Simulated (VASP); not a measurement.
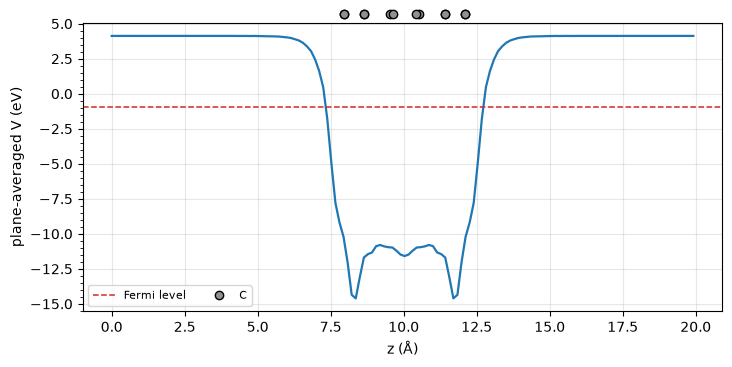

Figure. C (slab). Plane average of the electrostatic potential (local pseudopotential plus Hartree) felt by an electron across the slab. Circles mark the heights of the atoms.

Method: Kohn-Sham DFT of a periodic cell, PBEsol, VASP PAW PBE potentials, recommended (VASP).

In a PAW calculation such maps are meaningful between the atoms, not at the nuclei.

> How far above the Fermi level of the calculation is the vacuum level?

5.0 eV. The slab has a gap, so where the Fermi level lies in it, or at its edge, is a convention, and this isn't a work function in the metallic sense.

> How thick is the slab, and how wide the vacuum?

The outermost nuclei are 4.2 Å apart, in 6 atomic planes; the rest of the cell's height, 15.9 Å, is vacuum.

The VASP run behind this took 40 s of wall time on 8 MPI ranks of Intel Xeon Platinum 8559C (Emerald Rapids). Launch command: `mpirun -np 8 vasp_std > vasp.out`. The host was shared with other jobs, which can slow a run.
